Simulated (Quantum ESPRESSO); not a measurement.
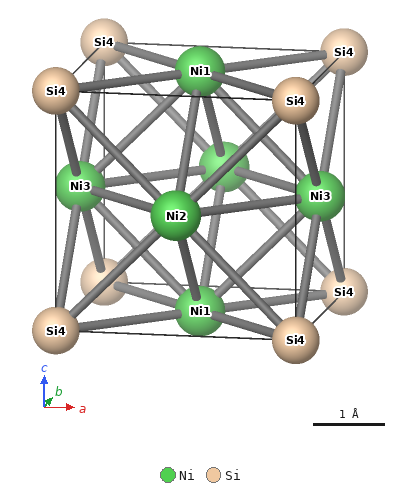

The structure (ball-and-stick view of the cell of the calculation, seen slightly off an axis; atoms are numbered from 1 in the order of the input). An atom can appear more than once, as a periodic image. Near neighbours in the periodic cell (some may lie outside the picture): Ni has 8 Ni at 2.45 Å and 4 Si at 2.45 Å; Si has 12 Ni at 2.45 Å.

Run report: Ni₃Si, single-point calculation (part 1 of 3)

Ni₃Si (Pm-3m, 4 atoms in the cell), computed with Kohn-Sham DFT of a periodic cell, PBE, SSSP 1.3 efficiency PBE, spin-polarised (Quantum ESPRESSO 7.5).

The structure derives from an entry of the Crystallography Open Database. The volume is scaled by 0.94.

### What the program printed
```
This program is part of the open-source Quantum ESPRESSO suite
     for quantum simulation of materials; please cite
         "P. Giannozzi et al., J. Phys.:Condens. Matter 21 395502 (2009);
         "P. Giannozzi et al., J. Phys.:Condens. Matter 29 465901 (2017);
         "P. Giannozzi et al., J. Chem. Phys. 152 154105 (2020);
          URL
     in publications or presentations arising from this work. More details at

     Message from routine setup:
     using ibrav=0 with symmetry is DISCOURAGED, use correct ibrav instead

     K-points division:     npool     =       2
     Subspace diagonalization in iterative solution of the eigenvalue problem:
     a serial algorithm will be used

     G-vector sticks info
     --------------------
     sticks:   dense  smooth     PW     G-vecs:    dense   smooth      PW
     Sum        1489     749    241                43819    15515    2721

     Using Slab Decomposition

     bravais-lattice index     =            0
     lattice parameter (alat)  =       6.5568  a.u.
     unit-cell volume          =     281.8838 (a.u.)^3
     number of atoms/cell      =            4
     number of atomic types    =            2
     number of electrons       =        58.00
     number of Kohn-Sham states=           42
     kinetic-energy cutoff     =      55.0000  Ry
     charge density cutoff     =     440.0000  Ry
     scf convergence threshold =      8.0E-10
     mixing beta               =       0.3000
     number of iterations used =            8  plain     mixing
     Exchange-correlation= PBE
                           (   1   4   3   4   0   0   0)

     celldm(1)=   6.556771  celldm(2)=   0.000000  celldm(3)=   0.000000
     celldm(4)=   0.000000  celldm(5)=   0.000000  celldm(6)=   0.000000

     crystal axes: (cart. coord. in units of alat)
               a(1) = (   1.000000   0.000000   0.000000 )
               a(2) = (   0.000000   1.000000   0.000000 )
               a(3) = (   0.000000   0.000000   1.000000 )

     reciprocal axes: (cart. coord. in units 2 pi/alat)
               b(1) = (  1.000000  0.000000  0.000000 )
               b(2) = (  0.000000  1.000000  0.000000 )
               b(3) = (  0.000000  0.000000  1.000000 )

     PseudoPot. # 1 for Ni read from file:
     ni_pbe_v1.4.uspp.F.UPF
     Pseudo is Ultrasoft + core correction, Zval = 18.0
     Generated by new atomic code, or converted to UPF format
     Using radial grid of  865 points,  6 beta functions with:
                l(1) =   0
                l(2) =   0
                l(3) =   1
                l(4) =   1
                l(5) =   2
                l(6) =   2
     Q(r) pseudized with 10 coefficients,  rinner =    0.980   0.980   0.980
                                                       0.980   0.980

     PseudoPot. # 2 for Si read from file:
     Si.pbe-n-rrkjus_psl.1.0.0.UPF
     Pseudo is Ultrasoft + core correction, Zval =  4.0
     Generated using "atomic" code by A. Dal Corso  v.5.1
     Using radial grid of 1141 points,  6 beta functions with:
                l(1) =   0
                l(2) =   0
                l(3) =   1
                l(4) =   1
                l(5) =   2
                l(6) =   2
     Q(r) pseudized with 0 coefficients

     atomic species   valence    mass     pseudopotential
     Ni               18.00    58.69340     Ni( 1.00)
     Si                4.00    28.08500     Si( 1.00)

     Starting magnetic structure
     atomic species   magnetization
     Ni              0.056
     Si              0.000

     48 Sym. Ops., with inversion, found

   Cartesian axes

     site n.     atom                  positions (alat units)
         1        Ni     tau(   1) = (   0.5000000   0.5000000   0.0000000  )
         2        Ni     tau(   2) = (   0.5000000   0.0000000   0.5000000  )
         3        Ni     tau(   3) = (   0.0000000   0.5000000   0.5000000  )
         4        Si     tau(   4) = (   0.0000000   0.0000000   0.0000000  )

     number of k points=    35  Fermi-Dirac smearing, width (Ry)=  0.0037
                       cart. coord. in units 2pi/alat
        k(    1) = (   0.0000000   0.0000000   0.0000000), wk =   0.0019531
        k(    2) = (   0.0000000   0.0000000   0.1250000), wk =   0.0117188
        k(    3) = (   0.0000000   0.0000000   0.2500000), wk =   0.0117188
        k(    4) = (   0.0000000   0.0000000   0.3750000), wk =   0.0117188
        k(    5) = (   0.0000000   0.0000000  -0.5000000), wk =   0.0058594
        k(    6) = (   0.0000000   0.1250000   0.1250000), wk =   0.0234375
        k(    7) = (   0.0000000   0.1250000   0.2500000), wk =   0.0468750
        k(    8) = (   0.0000000   0.1250000   0.3750000), wk =   0.0468750
        k(    9) = (   0.0000000   0.1250000  -0.5000000), wk =   0.0234375
        k(   10) = (   0.0000000   0.2500000   0.2500000), wk =   0.0234375
        k(   11) = (   0.0000000   0.2500000   0.3750000), wk =   0.0468750
        k(   12) = (   0.0000000   0.2500000  -0.5000000), wk =   0.0234375
        k(   13) = (   0.0000000   0.3750000   0.3750000), wk =   0.0234375
        k(   14) = (   0.0000000   0.3750000  -0.5000000), wk =   0.0234375
        k(   15) = (   0.0000000  -0.5000000  -0.5000000), wk =   0.0058594
        k(   16) = (   0.1250000   0.1250000   0.1250000), wk =   0.0156250
        k(   17) = (   0.1250000   0.1250000   0.2500000), wk =   0.0468750
        k(   18) = (   0.1250000   0.1250000   0.3750000), wk =   0.0468750
        k(   19) = (   0.1250000   0.1250000  -0.5000000), wk =   0.0234375
        k(   20) = (   0.1250000   0.2500000   0.2500000), wk =   0.0468750
        k(   21) = (   0.1250000   0.2500000   0.3750000), wk =   0.0937500
        k(   22) = (   0.1250000   0.2500000  -0.5000000), wk =   0.0468750
        k(   23) = (   0.1250000   0.3750000   0.3750000), wk =   0.0468750
        k(   24) = (   0.1250000   0.3750000  -0.5000000), wk =   0.0468750
        k(   25) = (   0.1250000  -0.5000000  -0.5000000), wk =   0.0117188
        k(   26) = (   0.2500000   0.2500000   0.2500000), wk =   0.0156250
        k(   27) = (   0.2500000   0.2500000   0.3750000), wk =   0.0468750
        k(   28) = (   0.2500000   0.2500000  -0.5000000), wk =   0.0234375
        k(   29) = (   0.2500000   0.3750000   0.3750000), wk =   0.0468750
        k(   30) = (   0.2500000   0.3750000  -0.5000000), wk =   0.0468750
        k(   31) = (   0.2500000  -0.5000000  -0.5000000), wk =   0.0117188
        k(   32) = (   0.3750000   0.3750000   0.3750000), wk =   0.0156250
        k(   33) = (   0.3750000   0.3750000  -0.5000000), wk =   0.0234375
        k(   34) = (   0.3750000  -0.5000000  -0.5000000), wk =   0.0117188
        k(   35) = (  -0.5000000  -0.5000000  -0.5000000), wk =   0.0019531

     Dense  grid:    43819 G-vectors     FFT dimensions: (  45,  45,  45)

     Smooth grid:    15515 G-vectors     FFT dimensions: (  32,  32,  32)

     Check: negative core charge=   -0.000011
     Generating pointlists ...
     new r_m :   0.2917 (alat units)  1.9125 (a.u.) for type    1
     new r_m :   0.2917 (alat units)  1.9125 (a.u.) for type    2

     Initial potential from superposition of free atoms

     starting charge      51.9994, renormalised to      58.0000
     Starting wfcs are   43 randomized atomic wfcs

     Self-consistent Calculation

     iteration #  1     ecut=    55.00 Ry     beta= 0.30
     Davidson diagonalization with overlap
     ethr =  1.00E-02,  avg # of iterations =  5.7

     total energy              =   -1005.81074132 Ry
     estimated scf accuracy    <     133.47170444 Ry

     total magnetization       =     0.27 Bohr mag/cell
     absolute magnetization    =     0.39 Bohr mag/cell

     iteration #  2     ecut=    55.00 Ry     beta= 0.30
     Davidson diagonalization with overlap
     ethr =  1.00E-02,  avg # of iterations =  3.0

     total energy              =   -1039.48708126 Ry
     estimated scf accuracy    <      24.67344914 Ry

     total magnetization       =     0.09 Bohr mag/cell
     absolute magnetization    =     0.15 Bohr mag/cell

     iteration #  3     ecut=    55.00 Ry     beta= 0.30
     Davidson diagonalization with overlap
     ethr =  1.00E-02,  avg # of iterations =  2.0

     total energy              =   -1041.80146779 Ry
     estimated scf accuracy    <       1.62044844 Ry

     total magnetization       =     0.13 Bohr mag/cell
     absolute magnetization    =     0.47 Bohr mag/cell

     iteration #  4     ecut=    55.00 Ry     beta= 0.30
     Davidson diagonalization with overlap
     ethr =  2.79E-03,  avg # of iterations =  1.1

     total energy              =   -1041.41571785 Ry
     estimated scf accuracy    <       1.35100544 Ry

     total magnetization       =     0.14 Bohr mag/cell
     absolute magnetization    =     0.48 Bohr mag/cell

     iteration #  5     ecut=    55.00 Ry     beta= 0.30
     Davidson diagonalization with overlap
     ethr =  2.33E-03,  avg # of iterations =  2.3

     total energy              =   -1040.86689200 Ry
     estimated scf accuracy    <       1.82051984 Ry

     total magnetization       =     0.05 Bohr mag/cell
     absolute magnetization    =     0.27 Bohr mag/cell

     iteration #  6     ecut=    55.00 Ry     beta= 0.30
     Davidson diagonalization with overlap
     ethr =  2.33E-03,  avg # of iterations =  2.2

     total energy              =   -1041.47158240 Ry
     estimated scf accuracy    <       0.84948148 Ry

     total magnetization       =     0.34 Bohr mag/cell
     absolute magnetization    =     0.51 Bohr mag/cell

     iteration #  7     ecut=    55.00 Ry     beta= 0.30
     Davidson diagonalization with overlap
     ethr =  1.46E-03,  avg # of iterations =  1.0

     total energy              =   -1041.30045387 Ry
     estimated scf accuracy    <       0.57287535 Ry

     total magnetization       =     0.22 Bohr mag/cell
     absolute magnetization    =     0.37 Bohr mag/cell

     iteration #  8     ecut=    55.00 Ry     beta= 0.30
     Davidson diagonalization with overlap
     ethr =  9.88E-04,  avg # of iterations =  1.9

     total energy              =   -1041.38557162 Ry
     estimated scf accuracy    <       0.00670175 Ry

     total magnetization       =     0.10 Bohr mag/cell
     absolute magnetization    =     0.20 Bohr mag/cell

     iteration #  9     ecut=    55.00 Ry     beta= 0.30
     Davidson diagonalization with overlap
     ethr =  1.16E-05,  avg # of iterations =  3.4

     total energy              =   -1041.38803498 Ry
     estimated scf accuracy    <       0.01388177 Ry

     total magnetization       =     0.12 Bohr mag/cell
     absolute magnetization    =     0.20 Bohr mag/cell

     iteration # 10     ecut=    55.00 Ry     beta= 0.30
     Davidson diagonalization with overlap
     ethr =  1.16E-05,  avg # of iterations =  1.3

     total energy              =   -1041.38918914 Ry
     estimated scf accuracy    <       0.00059662 Ry

     total magnetization       =     0.09 Bohr mag/cell
     absolute magnetization    =     0.15 Bohr mag/cell

     iteration # 11     ecut=    55.00 Ry     beta= 0.30
     Davidson diagonalization with overlap
     ethr =  1.03E-06,  avg # of iterations =  1.9

     total energy              =   -1041.38914993 Ry
     estimated scf accuracy    <       0.00033256 Ry

     total magnetization       =     0.07 Bohr mag/cell
     absolute magnetization    =     0.12 Bohr mag/cell

     iteration # 12     ecut=    55.00 Ry     beta= 0.30
     Davidson diagonalization with overlap
     ethr =  5.73E-07,  avg # of iterations =  1.5

     total energy              =   -1041.38922161 Ry
     estimated scf accuracy    <       0.00002416 Ry

     total magnetization       =     0.04 Bohr mag/cell
     absolute magnetization    =     0.07 Bohr mag/cell

     iteration # 13     ecut=    55.00 Ry     beta= 0.30
     Davidson diagonalization with overlap
     ethr =  4.16E-08,  avg # of iterations =  1.6

     total energy              =   -1041.38920173 Ry
     estimated scf accuracy    <       0.00002487 Ry

     total magnetization       =     0.03 Bohr mag/cell
     absolute magnetization    =     0.05 Bohr mag/cell

     iteration # 14     ecut=    55.00 Ry     beta= 0.30
     Davidson diagonalization with overlap
     ethr =  4.16E-08,  avg # of iterations =  2.0

     total energy              =   -1041.38923563 Ry
     estimated scf accuracy    <       0.00000171 Ry

     total magnetization       =    -0.00 Bohr mag/cell
     absolute magnetization    =     0.01 Bohr mag/cell

     iteration # 15     ecut=    55.00 Ry     beta= 0.30
     Davidson diagonalization with overlap
     ethr =  2.95E-09,  avg # of iterations =  1.5

     total energy              =   -1041.38923694 Ry
     estimated scf accuracy    <       0.00000017 Ry

     total magnetization       =     0.00 Bohr mag/cell
     absolute magnetization    =     0.00 Bohr mag/cell

     iteration # 16     ecut=    55.00 Ry     beta= 0.30
     Davidson diagonalization with overlap
     ethr =  2.93E-10,  avg # of iterations =  1.5

     total energy              =   -1041.38923699 Ry
     estimated scf accuracy    <       0.00000017 Ry

     total magnetization       =     0.00 Bohr mag/cell
     absolute magnetization    =     0.00 Bohr mag/cell

     iteration # 17     ecut=    55.00 Ry     beta= 0.30
     Davidson diagonalization with overlap
     ethr =  2.93E-10,  avg # of iterations =  1.8

     total energy              =   -1041.38923702 Ry
     estimated scf accuracy    <          1.7E-09 Ry

     total magnetization       =    -0.00 Bohr mag/cell
     absolute magnetization    =     0.00 Bohr mag/cell

     iteration # 18     ecut=    55.00 Ry     beta= 0.30
     Davidson diagonalization with overlap
     ethr =  2.87E-12,  avg # of iterations =  2.0

     Magnetic moment per site  (integrated on atomic sphere of radius R)
     atom   1 (R=0.292)  charge= 16.7560  magn=  0.0000
     atom   2 (R=0.292)  charge= 16.7560  magn=  0.0000
     atom   3 (R=0.292)  charge= 16.7560  magn=  0.0000
     atom   4 (R=0.292)  charge=  2.0581  magn=  0.0000

     End of self-consistent calculation

 ------ SPIN UP ------------

          k = 0.0000 0.0000 0.0000 (  1935 PWs)   bands (ev):

   -85.3383 -85.2970 -85.2970 -45.8202 -45.8202 -45.8202 -45.7544 -45.7544
   -45.7544 -45.5864 -45.5864 -45.5864   5.7060  12.8147  13.6755  13.6755
    14.2232  14.2232  14.2232  16.3309  16.3309  16.3309  16.9866  16.9866
    16.9866  17.2931  17.2931  17.6557  17.9941  17.9941  17.9941  23.0385
    24.3937  24.3937  28.6815  28.6815  28.6815  32.1011  32.1011  32.2488
    32.2488  32.2488

          k = 0.0000 0.0000 0.1250 (  1935 PWs)   bands (ev):

   -85.3369 -85.2984 -85.2970 -45.8169 -45.8169 -45.8157 -45.7555 -45.7555
   -45.7547 -45.5916 -45.5886 -45.5886   5.8944  12.8330  13.4258  13.8102
    14.2082  14.2082  14.2786  16.0069  16.0069  16.2694  16.5013  17.1212
    17.1212  17.2806  17.2958  17.5762  17.9943  18.3516  18.3516  23.3520
    24.3476  25.0221  28.0390  28.0390  28.2721  30.9324  30.9324  31.4953
    32.0682  34.5439

          k = 0.0000 0.0000 0.2500 (  1955 PWs)   bands (ev):

   -85.3330 -85.3023 -85.2970 -45.8081 -45.8081 -45.8039 -45.7587 -45.7587
   -45.7554 -45.6050 -45.5942 -45.5942   6.4414  12.1079  13.3799  14.1484
    14.1484  14.1787  14.4290  15.6981  15.6981  16.0225  16.1040  16.9754
    16.9754  17.0581  17.2528  17.3915  17.9948  19.3589  19.3589  23.4545
    24.2203  26.2365  26.3021  26.3021  28.3444  30.1955  31.3897  31.3897
    31.9876  36.7648

          k = 0.0000 0.0000 0.3750 (  1948 PWs)   bands (ev):

   -85.3277 -85.3075 -85.2970 -45.7970 -45.7970 -45.7902 -45.7641 -45.7641
   -45.7561 -45.6204 -45.6000 -45.6000   7.2567  10.7588  13.6925  14.0581
    14.0581  14.6176  14.6501  15.6248  15.6248  15.9003  15.9050  16.7111
    16.7111  16.7445  16.9533  17.3614  17.9953  20.6642  20.6642  23.3730
    24.0665  24.4473  24.4473  25.9639  29.2569  30.7782  31.9055  32.6363
    32.6363  36.2175

          k = 0.0000 0.0000-0.5000 (  1936 PWs)   bands (ev):

   -85.3245 -85.3107 -85.2970 -45.7907 -45.7907 -45.7838 -45.7679 -45.7679
   -45.7564 -45.6275 -45.6024 -45.6024   7.8427   9.9491  13.8573  14.0139
    14.0139  14.7164  14.9070  15.6449  15.6449  15.7952  15.9094  16.5770
    16.5770  16.5770  16.7518  17.3649  17.9955  21.6671  21.6671  23.2544
    23.2544  23.3157  23.9940  25.7586  28.9333  31.8711  32.7990  33.9308
    33.9308  34.7923

          k = 0.0000 0.1250 0.1250 (  1941 PWs)   bands (ev):
```

Time and hardware: the PBE single point behind this (4 atoms in its input) took 89 s of wall time on 2 MPI ranks of Intel Xeon Platinum 8375C (Ice Lake). Launch command: `OMP_NUM_THREADS=1 mpirun -n 2 pw.x -nk 2 -in pw.in > pw.out`. The host was shared, so the time is rough.
